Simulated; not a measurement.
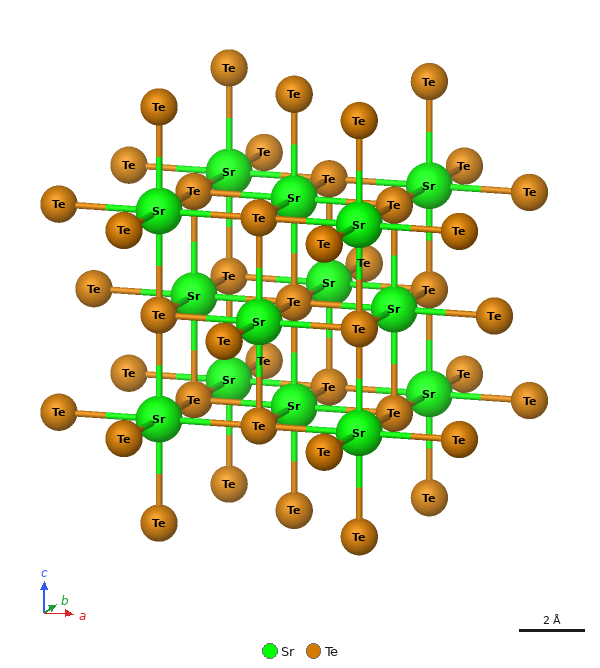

Reference structure: a symmetric starting cell of SrTe (made from another compound by putting Sr in place of Ba). The picture is a ball-and-stick view of the conventional cell (4 times the calculation's cell), seen slightly off an axis. Lengths and directions refer to the drawn axes.

Level of theory: DFT PBE, scalar-relativistic, plane waves, PAW. Settings: plane-wave cutoff 420 eV; k-point mesh 8 × 8 × 8; occupations gaussian; smearing width 0.02 eV; no spin polarisation.

Now this is done to it. All lengths are scaled by +4.3 % (volume +13.4 %), the atoms keeping their fractional coordinates. No relaxation follows. The starting cell wasn't computed here and needn't be at equilibrium, so the pressure needn't be due to the change alone.

The input:
```yaml
crystal:
  lattice:
    - [0.0, 3.4351317966, 3.4351317966]
    - [3.4351317966, 0.0, 3.4351317966]
    - [3.4351317966, 3.4351317966, 0.0]
  atoms:
    - { symbol: Sr, position: [0.0, 0.0, 0.0] }
    - { symbol: Te, position: [0.5, 0.5, 0.5] }
basis:
  ecutwfc: 420
kpoints:
  mp_grid: { grid: [8, 8, 8] }
hamiltonian:
  xc: pbe
scf:
  occupations: { method: gaussian, width: 0.02 }
output:
  forces: true
  stress: true
  eigenvalues: true
```

Launched with:
```bash
dft run input.yaml --threads 1 --pin off --max-ram 1331MiB --backend cpu --events-out ev --progress --plain --runs-dir out
```

### Predict the response.

Near-neighbour distances before and after: Sr–Te 3.294 → 3.435 Å. The space group stays Fm-3m (No. 225). The pressure is −1.9 GPa (not all of it need come from the change, since the unchanged cell can be under pressure at this level too). All forces vanish by symmetry.

Drawn alike, the variant:

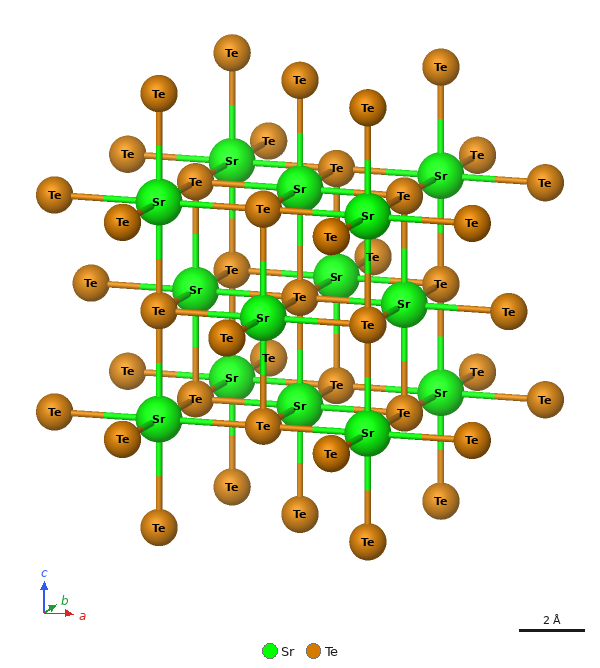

Timing: the PBE single point behind this (2 atoms in its input) took 6.1 s of wall time on one thread (processor not recorded). The program was a development build.
